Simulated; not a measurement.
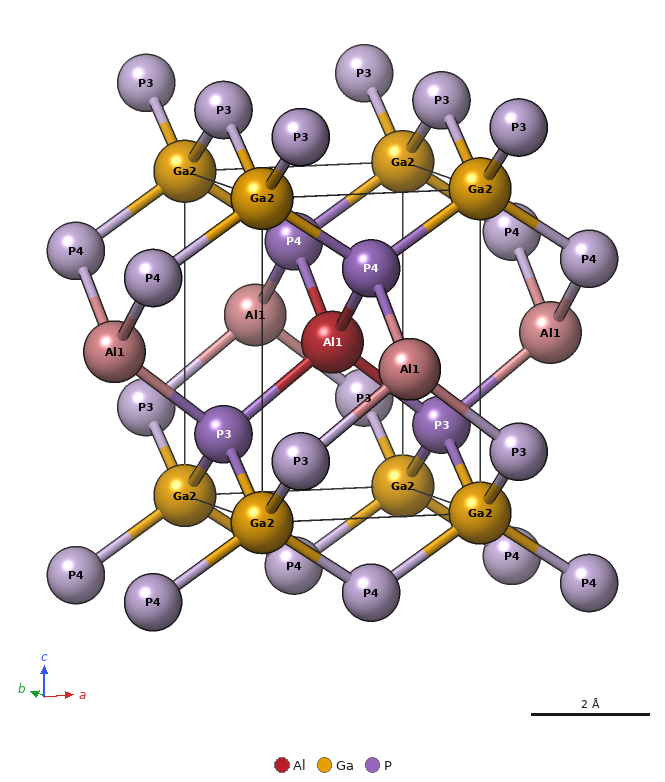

Fig. 1: The input geometry (ball-and-stick view of the cell of the calculation, seen slightly off an axis; neighbours outside the cell are drawn fainter; atoms are numbered from 1 in the order of the input).

# Single-point calculation, with input and output: AlGaP$_{2}$

- system: AlGaP$_{2}$ (P-4m2, 4 atoms in the cell)
- method: DFT LDA, scalar-relativistic, plane waves, PAW, PAW set soft_1, no spin polarisation

The structure derives from a Materials Project entry. Figures and captions count atoms from 1; the log counts them from 0 in places.

The program's output
```
Warning: [file] the record states the generating functional pbe (its physics header spells it `PBE`), which answers neither for hamiltonian.xc's functional nor for the lda family's — results may be inconsistent (PPs are generated against a specific XC)
Warning: [file] the record states the generating functional pbe (its physics header spells it `PBE`), which answers neither for hamiltonian.xc's functional nor for the lda family's — results may be inconsistent (PPs are generated against a specific XC)
Warning: [file] the record states the generating functional pbe (its physics header spells it `PBE`), which answers neither for hamiltonian.xc's functional nor for the lda family's — results may be inconsistent (PPs are generated against a specific XC)
Engine: dft, aarch64-unknown-linux-gnu
Pseudopotentials: kind: paw
Pseudopotential: Al, paw, valence charge 3, recommended cutoff 420 eV (normal), [file]
Pseudopotential: Ga, paw, valence charge 13, recommended cutoff 420 eV (normal), [file]
Pseudopotential: P, paw, valence charge 5, recommended cutoff 420 eV (normal), [file]
Functional definition: SPW92
  exchange = slater_x
  correlation = pw_c
Crystal: 4 atoms, lattice volume = 85.672 Å³
Basis set: ecut = 420 eV, 1715 PW (Γ)
Bands: 17, of which v1, the nominal top of the filled ones, is band 13 counted from 1 (12 counted from 0)
Symmetry: 8 space group operations
Space group: P-4m2 (ITA 115), of the structure as read, at distance tolerance 4.4e-5 Å
k-points: 60 of 384 (time reversal used)
Non-local potential: Al, projectors of the file, l = 0: 2, l = 1: 2, l = 2: 1
Non-local potential: Ga, projectors of the file, l = 0: 2, l = 1: 2, l = 2: 3, l = 3: 1
Non-local potential: P, projectors of the file, l = 0: 2, l = 1: 2, l = 2: 1
PAW form: soft (Blöchl's): semilocal exchange-correlation on the pseudo side does not see the compensation charge
PAW frozen core: Al, regenerated for the run's functional, and the local potential with it (the file was generated under x = pbe(κ = 0.804, μ = 0.2195149727645171), c = pbe(β = 0.06672455060314922))
PAW frozen core: Ga, regenerated for the run's functional, and the local potential with it (the file was generated under x = pbe(κ = 0.804, μ = 0.2195149727645171), c = pbe(β = 0.06672455060314922))
PAW frozen core: P, regenerated for the run's functional, and the local potential with it (the file was generated under x = pbe(κ = 0.804, μ = 0.2195149727645171), c = pbe(β = 0.06672455060314922))
PAW one-centre angular grid: Al, 110 points (default); XC on 64 Gauss nodes
PAW one-centre angular grid: Ga, 590 points (default); XC on 64 Gauss nodes
PAW one-centre angular grid: P, 110 points (default); XC on 64 Gauss nodes
Initial density: superposition of atomic densities (chi_scale 0.1, normalization cell, long waves kept (reshape's long-wave potential 0.00 eV rms))
Initial wavefunctions: pseudopotential atomic-orbital guess
Functional: x = slater, c = lda
SCF iter   1: F=—  HF=-5674.044189 eV  |F-HF|=—  |Δ(HF+E_count)|=         —  Δρ=4.28e-2  dr2=1.62e0  ethr=3.10e-3  ⟨swp⟩=7.0  Hψ=6448  notcnv=0
preconditioner: auto → none  [insulator: Δε(μ)=1.809 eV  Ē_g=12.179 eV  σ=0.050 eV  W_gap=1.00  n_scr=14 (ndim 8)  ℏωp=20.5 eV  f_vac=0.000  D(μ)=0.00/eV (n_scr^D=0)  ε∞_Penn≈3.8]
SCF iter   2: F=—  HF=-5673.590246 eV  |F-HF|=—  |Δ(HF+E_count)|=   4.54e-1  Δρ=1.82e-2  dr2=1.97e-1  ethr=3.10e-3  ⟨swp⟩=3.0  Hψ=2317  notcnv=0
SCF iter   3: F=—  HF=-5673.548438 eV  |F-HF|=—  |Δ(HF+E_count)|=   4.18e-2  Δρ=6.56e-3  dr2=4.61e-2  ethr=7.58e-4  ⟨swp⟩=2.8  Hψ=1590  notcnv=0
SCF iter   4: F=—  HF=-5673.538656 eV  |F-HF|=—  |Δ(HF+E_count)|=   9.78e-3  Δρ=1.86e-3  dr2=8.53e-3  ethr=1.77e-4  ⟨swp⟩=3.0  Hψ=1773  notcnv=0
SCF iter   5: F=—  HF=-5673.536397 eV  |F-HF|=—  |Δ(HF+E_count)|=   2.26e-3  Δρ=6.12e-4  dr2=1.90e-4  ethr=3.28e-5  ⟨swp⟩=2.0  Hψ=1470  notcnv=0
SCF iter   6: F=—  HF=-5673.536342 eV  |F-HF|=—  |Δ(HF+E_count)|=   5.50e-5  Δρ=1.26e-4  dr2=1.94e-5  ethr=7.30e-7  ⟨swp⟩=2.0  Hψ=1877  notcnv=0
SCF iter   7: F=—  HF=-5673.536328 eV  |F-HF|=—  |Δ(HF+E_count)|=   1.34e-5  Δρ=2.79e-5  dr2=5.08e-7  ethr=7.45e-8  ⟨swp⟩=2.0  Hψ=1786  notcnv=0
SCF iter   8: F=-5673.536328 eV  HF=-5673.536328 eV  |F-HF|=5.39e-8  |Δ(HF+E_count)|=   1.26e-7  Δρ=8.13e-6  dr2=6.34e-8  ethr=3.85e-10  ⟨swp⟩=12.6  Hψ=8666  notcnv=0
SCF 1 converged in 8 iterations: F = -5673.536328 eV  dr2 = 6.34e-8
  greatest PAW one-centre occupation: 0.995 electrons in one spin orbital (limit 2), on the Ga atom at site 1 (counted from 0), in its partial waves of l = 2
```

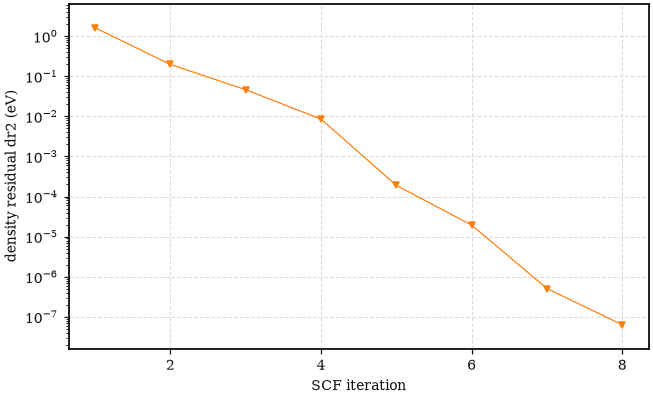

Fig. 2: Convergence of the self-consistent field: density residual dr2 against the SCF iteration. The residual falls at every step.

```
SCF converged after 8 iterations
Free energy (F): -5673.536328 eV
Harris-Foulkes:  -5673.536328 eV  (|F-HF|=5.39e-8)
Internal energy: -5673.536328 eV  (E = F + TS)
E sigma→0 (E₀):  -5673.536328 eV
Fermi energy:    6.054760 eV
--- Per-component energies (eV) ---
  E_band       = -81.808812
  E_kinetic    = 269.893050
  E_local      = -2146.170112  (includes V_loc(G=0)·N_el)
  E_nonlocal   = -13.624664
  E_hartree    = 1223.067132
  E_xc         = -243.691846
  E_vxc        = -207.030327  (∫ρ·V_xc dr)
  E_paw        = -3419.467738  (= ΣΔE_a)
  E_vpaw       = -430.998141  (= ΣTr[D̂ρ^β])
  E_aug_tail   = -0.000213  (compensation charges beyond the density's cutoff)
  E_ewald      = -1345.560838
  E_core_change = 2.018901  (= ΣΔE_core)
  E_smearing   = -0.000000  (= −TS)
  E_closure    = -0.000000  (closes the sum)
  Σ components = -5673.536328   (vs F -5673.536328, Δ=0.00e0)
--- Forces (eV/Å), atoms counted from 1 ---
  atom   1  Al    -0.00000000     0.00000000     0.00000000
  atom   2  Ga    -0.00000000     0.00000000     0.00000000
  atom   3  P      0.00000000     0.00000000     1.29707514
  atom   4  P      0.00000000     0.00000000    -1.29707514
  max |Σ_I F_I| component: 2.22e-16 eV/Å
--- Stress (GPa, compression-positive) ---
       -5.476878       0.000000      -0.000000
        0.000000      -5.476878       0.000000
       -0.000000       0.000000      -5.700287
  P = ⅓ Tr σ = -5.5513 GPa (-55.513 kbar)
--- Band table (eV; the first three rows and the last of 60) ---
  k-point 0: bands = ["-9.2768", "-9.1886", "-9.1886", "-9.1437", "-9.1000", "-6.4985", "-3.8777", "-0.5312", "2.9362", "2.9362", "5.3148", "5.3248", "5.3248", "6.8075", "6.8130", "7.6334", "9.3681"]
  k-point 1: bands = ["-9.2775", "-9.1887", "-9.1887", "-9.1435", "-9.1000", "-6.4077", "-4.1647", "-0.1179", "3.0255", "3.0255", "4.5385", "5.0807", "5.0807", "6.8761", "7.2767", "8.1828", "9.0613"]
  k-point 2: bands = ["-9.2789", "-9.1889", "-9.1889", "-9.1431", "-9.1000", "-6.1651", "-4.7172", "0.8266", "3.2668", "3.2668", "3.3064", "4.5803", "4.5803", "7.1353", "7.8703", "8.5141", "9.1289"]
  k-point 59: bands = ["-9.2423", "-9.2423", "-9.1594", "-9.1278", "-9.1170", "-3.8758", "-3.8758", "-1.3071", "0.5556", "2.0557", "2.1227", "2.3163", "2.3163", "9.6007", "9.6007", "10.2520", "10.4911"]
```

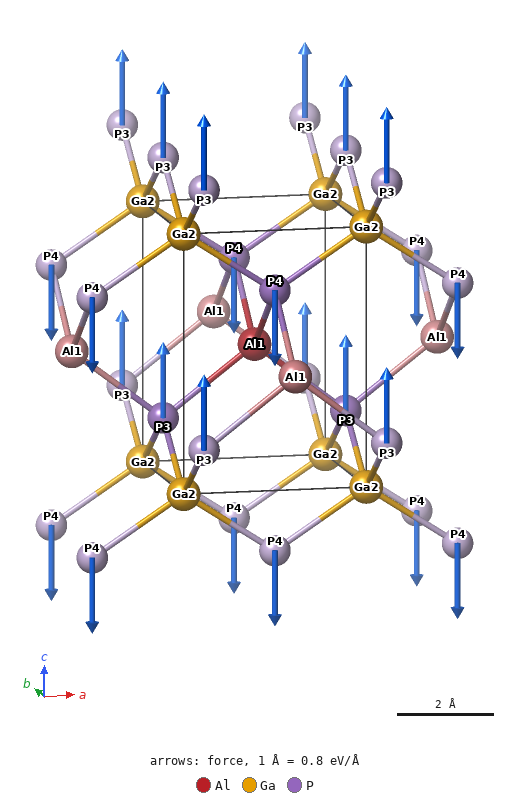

Fig. 3: Forces on the atoms as blue arrows (ball-and-stick view of the cell of the calculation, seen slightly off an axis; neighbours outside the cell are drawn fainter; atoms are numbered from 1 in the order of the input). The largest act on P3, P4 (1.30 eV/Å). The geometry is not a stationary point of this energy.

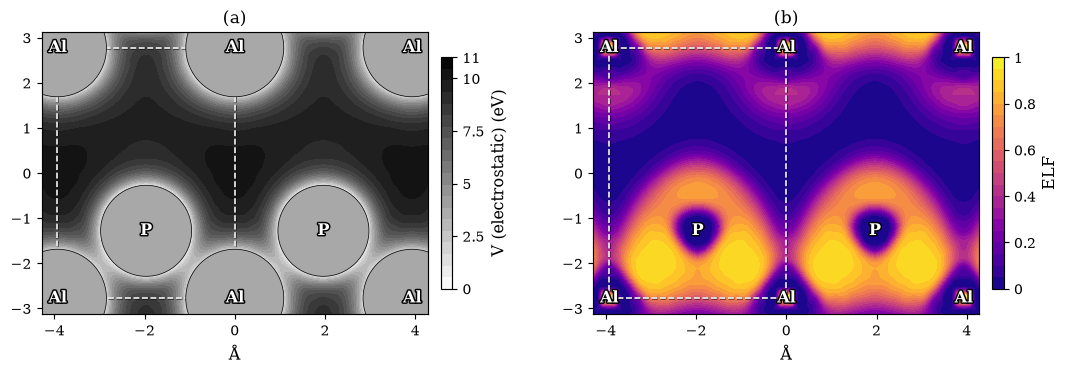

Fig. 4: (a) electrostatic potential energy of an electron; (b) electron localisation function on the (100) plane of the conventional cell. Grey discs, where drawn, cover atomic cores. Atoms in the plane: Al and P. Al–P (2.47 Å): the ELF peaks at about 0.95 between the atoms (a shared electron pair). Outside the cores the potential energy rises away from the atoms and is highest about 2.3 Å from the nearest atoms; outside the discs it spans about 10 eV, and its zero is arbitrary. The fields are those of the smooth PAW valence density.

This output came from the following input.

Input file
```yaml
crystal:
  lattice:
    - [3.9285503308, 0.0, 0.0]
    - [0.0, 3.9285503308, 0.0]
    - [0.0, 0.0, 5.5510387953]
  atoms:
    - { symbol: Al, position: [0.5, 0.5, 0.5] }
    - { symbol: Ga, position: [0.0, 0.0, 0.0] }
    - { symbol: P, position: [0.0, 0.5, 0.2307430212] }
    - { symbol: P, position: [0.5, 0.0, 0.7692569788] }
basis:
  ecutwfc: 420
kpoints:
  mp_grid: { grid: [8, 8, 6] }
hamiltonian:
  xc: lda
  pseudopotentials: { kind: paw, paw: { folder: soft_1 } }
scf:
  occupations: { method: gaussian, width: 0.05 }
output:
  forces: true
  stress: true
  eigenvalues: true
  write_density: true
  write_potential: true
  elf: true
  volumetric_format: npy
```

Launched with:
```bash
dft run input.yaml --threads 1 --pin off --max-ram 2048MiB --backend cpu --events-out ev --progress --plain --runs-dir out
```

Summary

```csv
quantity,value
outcome,converged
space group (tolerance 0.01 Å),P-4m2 (115)
electrons treated,26
free energy,−5673.5363 eV
Fermi energy,6.055 eV
gap on the k-point mesh,1.46 eV
pressure,−5.55 GPa
largest force (length of the vector),1.297 eV/Å
hardware,"1 thread of Arm Neoverse N1, 98 GiB of memory available, shared host"
wall time,26 s
peak memory,0.38 GiB
```

Warnings of the run: the PAW datasets were made with another functional. The cell is under a tension of 5.6 GPa at this level, so it is not at its equilibrium volume.
